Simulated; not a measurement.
**KScO₂: band-structure calculation**

System: KScO₂ (R-3m, 4 atoms in the cell).
Method: DFT PBE, scalar-relativistic, plane waves, PAW, no spin polarisation.

The structure derives from a Materials Project entry.

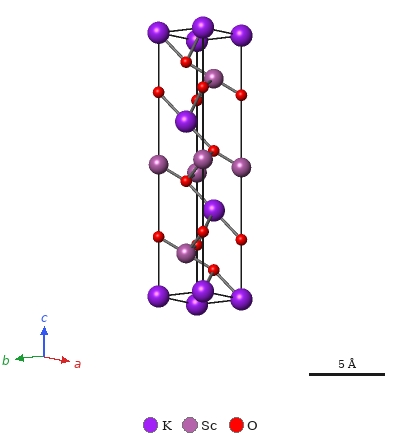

**Figure 1.** The input geometry (ball-and-stick view of the cell 3 times as large as that of the calculation, set on its symmetry axes, seen at an oblique angle).

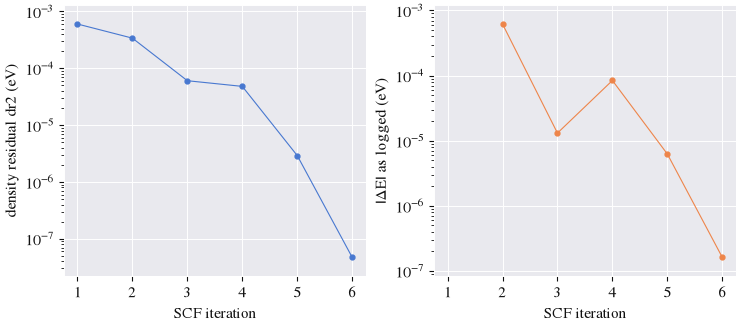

**Figure 2.** Convergence of the self-consistent field: density residual dr2 and size of the energy change against the SCF iteration. The residual falls at every step.

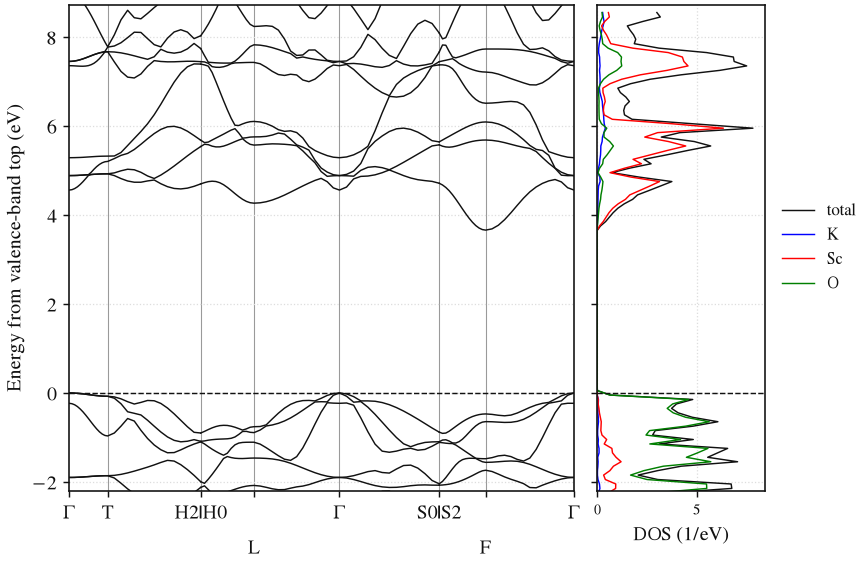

**Figure 3.** Band structure along Γ–T–H2|H0–L–Γ–S0|S2–F–Γ and density of states (projected on Löwdin-orthogonalised atomic shells), with energies from the valence-band top. There is a gap of 3.66 eV on this path, indirect, from Γ to F.

The input and output of the run follow.

**Input**
```yaml
crystal:
  lattice:
    - [1.6208315166, 0.9357875124, 6.1489159081]
    - [-1.6208315166, 0.9357875124, 6.1489159081]
    - [0.0, -1.8715750248, 6.1489159081]
  atoms:
    - { symbol: K, position: [0.0, 0.0, 0.0] }
    - { symbol: Sc, position: [0.5, 0.5, 0.5] }
    - { symbol: O, position: [0.774196376, 0.774196376, 0.774196376] }
    - { symbol: O, position: [0.225803624, 0.225803624, 0.225803624] }
basis:
  ecutwfc: 420
kpoints:
  mp_grid: { grid: [9, 9, 9] }
  band_path:
    path:
      - [[0.0, 0.0, 0.0], [0.5, 0.5, 0.5], [0.81789266, 0.18210734, 0.5]]
      - [[0.5, -0.18210734, 0.18210734], [0.5, 0.0, 0.0], [0.0, 0.0, 0.0], [0.34105367, -0.34105367, 0.0]]
      - [[0.65894633, 0.0, 0.34105367], [0.5, 0.0, 0.5], [0.0, 0.0, 0.0]]
    npoints: 14
hamiltonian:
  xc: pbe
scf:
  occupations: { method: gaussian, width: 0.02 }
  n_extra_bands: 10
output:
  forces: true
  stress: true
  eigenvalues: true
  populations: true
  dos: { projected: true, de: 0.02, nscf_kmesh: { grid: [14, 14, 14] } }
  bader: true
```

Run as:
```bash
dft run input.yaml --threads 1 --pin off --max-ram 2560MiB --backend cpu --events-out ev --progress --plain --runs-dir out
```

**What the program printed**
```
basis.fft_grid_basis auto: the FFT boxes are laid along the combinations [[1, 0, -1], [0, 1, -1], [0, 0, 1]] of the cell's own vectors, 3.242, 3.242 and 6.427 Å long. The dense box has 24×24×45 points. Along the cell's own vectors, as sized, it would have 45×45×45, 3.52 times as many. Of the 12 symmetry operations that the crystal satisfies within crystal.symmetry.tolerance (time reversal apart; of a slab, those that keep its plane) the dense box along the cell's own vectors carries 12, and the one as laid loses 8 of those. basis.fft_grid_basis: typed keeps the cell's own vectors: state it where this run's energies or levels are differenced outside the engine with another run's, or held beside a run that keeps those vectors.
scf.n_extra_bands = 10 over 16 filled bands (N_el = 32.0): the run solves 26 bands
Engine: dft, aarch64-unknown-linux-gnu
Pseudopotentials: kind: paw
Pseudopotential: K, paw, valence charge 9, recommended cutoff 420 eV (normal), K.paw
Pseudopotential: Sc, paw, valence charge 11, recommended cutoff 420 eV (normal), Sc.paw
Pseudopotential: O, paw, valence charge 6, recommended cutoff 420 eV (normal), O.paw
Functional definition: PBE
  parameter kappa = 0.804
  parameter beta = 0.06672455060314922
  exchange = pbe_x(kappa = kappa, mu = beta*pi^2/3)
  correlation = pbe_c(beta = beta)
Crystal: 4 atoms, lattice volume = 55.958 Å³
Basis set: ecut = 420 eV, 1113 PW (Γ), FFT grids on a1−a3, a2−a3, a3, exchange–correlation on 48×48×90 points (8 copies of the dense FFT grid, shifted against one another)
Bands: 26, of which v1, the nominal top of the filled ones, is band 16 counted from 1 (15 counted from 0)
Symmetry: 12 space group operations
Space group: R-3m (ITA 166), of the structure as read, at distance tolerance 3.8e-5 Å
k-points: 85 of 729
Non-local potential: K, projectors of the file, l = 0: 3, l = 1: 2, l = 2: 2
Non-local potential: Sc, projectors of the file, l = 0: 3, l = 1: 2, l = 2: 3, l = 3: 1
Non-local potential: O, projectors of the file, l = 0: 2, l = 1: 2, l = 2: 1
PAW form: soft (Blöchl's): semilocal exchange-correlation on the pseudo side does not see the compensation charge
PAW one-centre angular grid: K, 110 points (default); XC on 64 Gauss nodes
PAW one-centre angular grid: Sc, 590 points (default); XC on 64 Gauss nodes
PAW one-centre angular grid: O, 110 points (default); XC on 64 Gauss nodes
Initial density: superposition of atomic densities (neutral atoms: chi_scale 0, normalization atom), corrected by the library's trained network
Initial wavefunctions: pseudopotential atomic-orbital guess
Functional: x = pbe(κ = 0.804, μ = 0.2195149727645171), c = pbe(β = 0.06672455060314922)
SCF iter   1: F=—  HF=-4814.514873 eV  |F-HF|=—  |Δ(HF+E_count)|=         —  Δρ=1.27e-3  dr2=6.01e-4  ethr=1.77e-3  ⟨swp⟩=5.9  Hψ=11165  notcnv=0  defer=8
preconditioner: auto → none  [insulator: Δε(μ)=3.698 eV  Ē_g=18.424 eV  σ=0.020 eV  W_gap=1.00  n_scr=16 (ndim 8)  ℏωp=26.3 eV  f_vac=0.019  D(μ)=0.00/eV (n_scr^D=0)  ε∞_Penn≈3.0]
SCF iter   2: F=—  HF=-4814.514254 eV  |F-HF|=—  |Δ(HF+E_count)|=   6.19e-4  Δρ=6.85e-4  dr2=3.39e-4  ethr=1.88e-6  ⟨swp⟩=2.1  Hψ=4461  notcnv=0  defer=243
SCF iter   3: F=—  HF=-4814.514241 eV  |F-HF|=—  |Δ(HF+E_count)|=   1.31e-5  Δρ=4.14e-4  dr2=6.04e-5  ethr=1.06e-6  ⟨swp⟩=2.0  Hψ=2577  notcnv=0  defer=243
SCF iter   4: F=—  HF=-4814.514325 eV  |F-HF|=—  |Δ(HF+E_count)|=   8.41e-5  Δρ=3.07e-4  dr2=4.80e-5  ethr=1.89e-7  ⟨swp⟩=2.0  Hψ=3104  notcnv=0  defer=243
SCF iter   5: F=—  HF=-4814.514318 eV  |F-HF|=—  |Δ(HF+E_count)|=   6.25e-6  Δρ=6.87e-5  dr2=2.91e-6  ethr=1.50e-7  ⟨swp⟩=2.0  Hψ=2377  notcnv=0  defer=243
SCF iter   6: F=-4814.514319 eV  HF=-4814.514318 eV  |F-HF|=4.01e-7  |Δ(HF+E_count)|=   1.62e-7  Δρ=1.91e-5  dr2=4.71e-8  ethr=3.13e-10  ⟨swp⟩=6.6  Hψ=10416  notcnv=0
SCF 1 converged in 6 iterations: F = -4814.514319 eV  dr2 = 4.71e-8
  greatest PAW one-centre occupation: 0.998 electrons in one spin orbital (limit 2), on the Sc atom at site 1 (counted from 0), in its partial waves of l = 0
NSCF: frozen V_eff on 101 k-points
NSCF: frozen V_eff on 288 k-points
SCF converged after 6 iterations
Free energy (F): -4814.514319 eV
Harris-Foulkes:  -4814.514318 eV  (|F-HF|=4.01e-7)
Internal energy: -4814.514319 eV  (E = F + TS)
E sigma→0 (E₀):  -4814.514319 eV
Fermi energy:    9.392507 eV
--- Per-component energies (eV) ---
  E_band       = -217.363856
  E_kinetic    = 869.825635
  E_local      = -2007.048553  (includes V_loc(G=0)·N_el)
  E_nonlocal   = 186.815398
  E_hartree    = 717.196896
  E_xc         = -391.109187
  E_vxc        = -487.720731  (∫ρ·V_xc dr)
  E_paw        = -2051.714810  (= ΣΔE_a)
  E_vpaw       = -213.633128  (= ΣTr[D̂ρ^β])
  E_aug_tail   = 0.004919  (compensation charges beyond the density's cutoff)
  E_ewald      = -2138.484617
  E_smearing   = -0.000000  (= −TS)
  E_closure    = -0.000000  (closes the sum)
  Σ components = -4814.514319   (vs F -4814.514319, Δ=0.00e0)
--- Forces (eV/Å), atoms counted from 1 ---
  atom   1  K     -0.00000000     0.00000000     0.00000000
  atom   2  Sc    -0.00000000     0.00000000     0.00000000
  atom   3  O     -0.00000000     0.00000000    -0.00014401
  atom   4  O      0.00000000     0.00000000     0.00014401
  max |Σ_I F_I| component: 5.78e-19 eV/Å
--- Stress (GPa, compression-positive) ---
        0.007007       0.000000       0.000000
        0.000000       0.007007      -0.000000
        0.000000      -0.000000       0.000291
  P = ⅓ Tr σ = 0.0048 GPa (0.048 kbar)
--- Band table (eV; the first three rows and the last of 85) ---
  k-point 0: bands = ["-39.6370", "-21.2495", "-18.4241", "-18.0491", "-18.0491", "-8.5479", "-7.8339", "-4.2760", "-4.1408", "-4.1408", "4.6571", "5.6390", "5.6390", "7.3062", "7.5394", "7.5394", "12.1012", "12.4267", "12.4267", "12.8289", "14.8971", "14.9939", "14.9939", "16.5337", "16.6252", "16.6252"]
  k-point 1: bands = ["-39.6309", "-21.2228", "-18.4078", "-18.1120", "-18.0599", "-8.4558", "-7.8453", "-4.3074", "-4.2841", "-4.1761", "4.8309", "5.5634", "5.7060", "7.0797", "7.3449", "7.4099", "12.3602", "12.5433", "12.6089", "12.9354", "14.6949", "15.0234", "15.1551", "16.0628", "16.8911", "17.1685"]
  k-point 2: bands = ["-39.6153", "-21.1543", "-18.3687", "-18.2644", "-18.0873", "-8.2329", "-7.8782", "-4.6668", "-4.3254", "-4.2639", "5.1554", "5.4406", "5.8652", "6.2523", "7.1296", "7.3636", "12.1779", "13.0127", "13.0748", "13.3073", "14.5992", "15.1004", "15.1129", "16.1845", "17.3024", "17.7009"]
  k-point 84: bands = ["-39.6309", "-21.2248", "-18.4030", "-18.1122", "-18.0600", "-8.6186", "-7.6393", "-4.3589", "-4.2897", "-4.1762", "5.1646", "5.4037", "5.7340", "6.9402", "7.1498", "7.3599", "12.2732", "12.6318", "12.8856", "13.0720", "14.6498", "15.1670", "15.4990", "16.1754", "16.2320", "16.7927"]
--- Löwdin populations: 4 sites ---
  site symbol       q [e]
     0      K      8.1783
     1     Sc      9.8574
     2      O      6.8949
     3      O      6.8949
  spilling = 0.005455 (of n_electrons = 32.000000)
--- Bader charges: 4 sites ---
  site symbol  charge [e]  shift [e]
     0      K      0.7888     0.0000
     1     Sc      1.9927     0.0002
     2      O     -1.3907     0.0001
     3      O     -1.3907     0.0001
  estimated error of the sums over rays = 3.7e-4 e
```

**File bader_charges.tsv**
```
# site	symbol	x_ang	y_ang	z_ang	partial_charge_e	electrons	volume_ang3	relative_density_drop	shared_charge_e	partial_wave_shift_e
# quadrature_error_electrons = 3.7e-4
0	K	0.0000	0.0000	0.0000	0.78879	18.21121	17.22	-	0.78879	0.00000
1	Sc	0.0000	0.0000	9.2234	1.99270	19.00730	8.92	-	1.99270	0.00022
2	O	0.0000	0.0000	14.2814	-1.39073	9.39073	14.91	-	-1.39073	0.00011
3	O	0.0000	0.0000	4.1653	-1.39075	9.39075	14.91	-	-1.39075	0.00011
```

**File populations.tsv**
```
# site	symbol	l	j	q
# orbitals = lowdin
# n_electrons = 32.000000
# spilling = 0.005455
0	K	0_3S	-	1.960088
0	K	0_4S	-	0.250822
0	K	1_3P	-	5.967381
1	Sc	0_3S	-	1.950470
1	Sc	0_4S	-	0.386683
1	Sc	1_3P	-	5.988994
1	Sc	2_3D	-	1.531295
2	O	0_2S	-	1.778100
2	O	1_2P	-	5.116751
3	O	0_2S	-	1.778100
3	O	1_2P	-	5.116751
```

**Results in brief**

- outcome: converged
- space group (tolerance 0.01 Å): R-3m (166)
- electrons treated: 32
- free energy: −4814.5143 eV
- Fermi energy: 9.393 eV
- gap on the k-point mesh: 3.71 eV
- gap on the band path: 3.66 eV
- pressure: 0.00 GPa
- largest force (length of the vector): under 0.001 eV/Å
- hardware: 1 thread of Arm Neoverse V1, 24 GiB of memory available, shared host
- wall time: 49 s
- peak memory: 0.47 GiB
